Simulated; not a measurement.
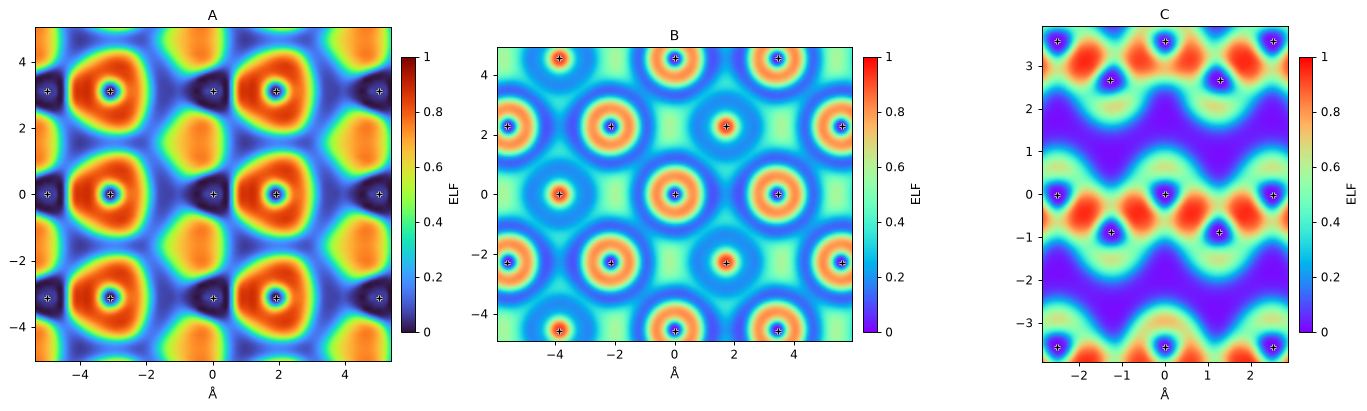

The electron localisation function of 3 systems, each on a plane through atoms (crosses mark nuclei in the plane).

Level of theory: DFT PBE, scalar-relativistic, plane waves, PAW.

System 1: AlN, the (11̄0) plane of the conventional cell. Space group P6₃mc.

```xyz
4
Lattice="3.1302 0.0000 0.0000 -1.5651 2.7109 0.0000 0.0000 0.0000 5.0180" Properties=species:S:1:pos:R:3 pbc="T T T"
Al    0.0000    1.8073    5.0141
Al    1.5651    0.9036    2.5051
N     0.0000    1.8073    1.9107
N     1.5651    0.9036    4.4197
```

System 2: C15N (cell charge +1, with a compensating background) (cell with a defect), the (101̄) plane of the calculation cell. 

```
N C
1.0
     0.00000    3.57147   -3.57147
     3.57147    3.57147    0.00000
     3.57147    0.00000   -3.57147
N C
1 15
Direct
  0.50000 0.50000 0.50000
  0.50180 0.99820 0.50180
  0.99820 0.50180 0.50180
  0.99820 0.99820 0.50180
  0.50180 0.50180 0.99820
  0.50180 0.99820 0.99820
  0.99820 0.50180 0.99820
  0.00000 0.00000 0.00000
  0.37344 0.37344 0.37344
  0.37344 0.87969 0.37344
  0.87969 0.37344 0.37344
  0.87538 0.87538 0.37387
  0.37344 0.37344 0.87969
  0.37387 0.87538 0.87538
  0.87538 0.37387 0.87538
  0.87538 0.87538 0.87538
```

System 3: Zr2Cu, the (11̄0) plane of the conventional cell. Space group I4/mmm; computed without spin polarisation.

```
CELL_PARAMETERS angstrom
3.23088 0.00000 0.00000
0.00000 3.23088 0.00000
0.00000 0.00000 11.20309
ATOMIC_POSITIONS crystal
Zr 0.00000 0.00000 0.34582
Zr 0.50000 0.50000 0.84582
Zr 0.50000 0.50000 0.15418
Zr 0.00000 0.00000 0.65418
Cu 0.00000 0.00000 0.00000
Cu 0.50000 0.50000 0.50000
```

### Which map belongs to which system?

Panel A is system 1, AlN: the plane holds Al and N. Al–N (1.91 Å): the ELF peaks at about 0.90 in the valence shell of N, 0.7 Å from its nucleus, and is about 0.85 at the midpoint. Panel B is system 3, Zr2Cu: the plane holds Zr and Cu. Zr–Cu (2.86 Å): the ELF is about 0.20 at the midpoint: no shared electron pair shows on this line. Panel C is system 2, C15N: the plane holds N and C. C–C (1.55 Å): the ELF peaks at about 0.95 between the atoms (a shared electron pair).

Wall time of the runs: PBE relaxation (16 atoms), 2.4 s on 2 threads; PBE cell relaxation (2 runs, 3 to 4 atoms), 24 s to 2.3 min each on one thread. They ran on Arm Neoverse V1 or Intel Xeon 6975P-C (Granite Rapids). Launch command of the longest: `dft run input.yaml --threads 1 --pin off --max-ram 2560MiB --backend cpu --events-out ev --progress --plain --runs-dir out`. This isn't a like-for-like benchmark. The hosts were shared, so the times are rough. The program was a development build.
